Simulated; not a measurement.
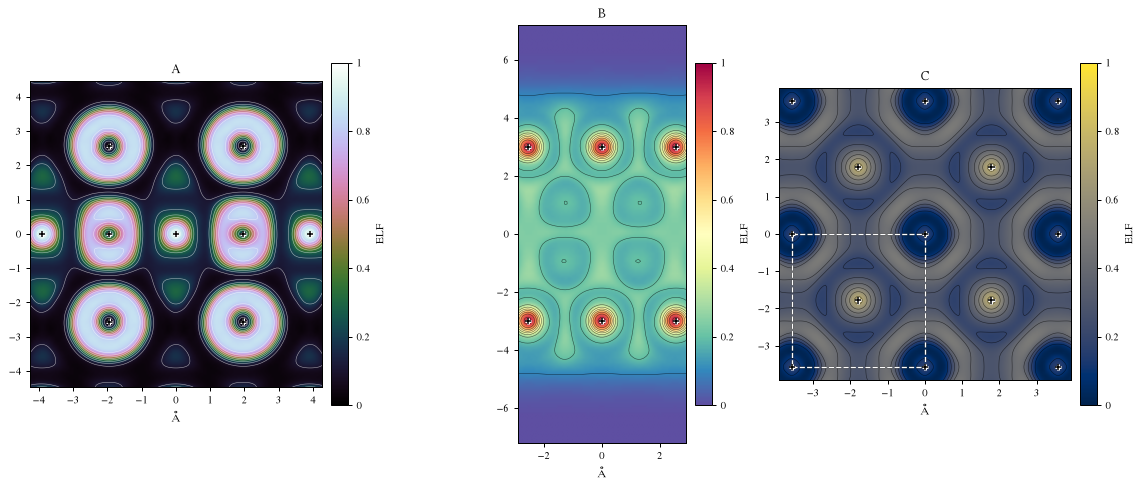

The electron localisation function of 3 systems, each on a plane through atoms (crosses mark nuclei in the plane).

Theory: DFT LDA, scalar-relativistic, plane waves, PAW.

System 1: Cu (slab), the (010) plane of the calculation cell, a cut from vacuum to vacuum. Relaxed with some atoms or directions held in place (force components of up to 0.5 eV/Å remain); computed without spin polarisation.

```xyz
16
Lattice="5.1124 0.0000 0.0000 2.5562 4.4275 0.0000 0.0000 0.0000 24.2614" Properties=species:S:1:pos:R:3 pbc="T T T"
Cu    0.0000    0.0000    9.0000
Cu    2.5562    0.0000    9.0000
Cu    1.2781    2.2137    9.0000
Cu    3.8343    2.2137    9.0000
Cu    1.2781    0.7379   11.0872
Cu    3.8343    0.7379   11.0872
Cu    2.5562    2.9516   11.0872
Cu    5.1124    2.9516   11.0872
Cu    5.1124    1.4758   13.0461
Cu    2.5562    1.4758   13.0461
Cu    6.3905    3.6895   13.0461
Cu    3.8343    3.6895   13.0461
Cu    0.0000    0.0000   14.9979
Cu    2.5562    0.0000   14.9979
Cu    1.2781    2.2137   14.9979
Cu    3.8343    2.2137   14.9979
```

System 2: Sr2CuO3, the (101̄) plane of the calculation cell. Space group Immm; computed pressure about −7 GPa in this cell; spin-polarised.

```
Sr Cu O
1.0
     3.49900    0.00000    0.00000
     0.00000    7.82800    0.00000
     1.74950    1.95700    6.35450
Sr Cu O
4 2 6
Direct
  0.35240 0.42620 0.29520
  0.35240 0.92620 0.29520
  0.64760 0.07380 0.70480
  0.64760 0.57380 0.70480
  0.00000 0.25000 0.00000
  0.00000 0.75000 0.00000
  0.15400 0.32700 0.69200
  0.15400 0.82700 0.69200
  0.84600 0.17300 0.30800
  0.84600 0.67300 0.30800
  0.00000 0.00000 0.00000
  0.00000 0.50000 0.00000
```

System 3: AlNi3, the (100) plane of the conventional cell. Space group Pm-3m; computed pressure about −14 GPa in this cell; spin-polarised.

Which map belongs to which system?

Panel A is system 2, Sr2CuO3: the plane holds Sr, Cu and O. Cu–O (1.96 Å): the ELF peaks at about 0.75 in the valence shell of O, 0.6 Å from its nucleus, and is about 0.20 at the midpoint: no localised pair shows between them. Panel B is system 1, Cu: the plane holds Cu. Cu–Cu (2.56 Å): the ELF is about 0.25 at the midpoint (no shared electron pair shows on this line). Panel C is system 3, AlNi3: the plane holds Al and Ni. Al–Ni (2.52 Å): the ELF is about 0.35 at the midpoint.

Wall times: LDA single point (2 runs, 4 to 12 atoms), 20 to 34 s each on 4 threads of Intel Xeon 6975P-C (Granite Rapids); LDA relaxation (16 atoms), 53 s on 8 threads of Arm Neoverse V2. Launch command of the longest: `dft run input.yaml --threads 8 --pin off --max-ram 12288MiB --backend cpu --events-out ev --progress --plain --runs-dir out`. This isn't a like-for-like benchmark. The hosts were shared, and the program was a development build.
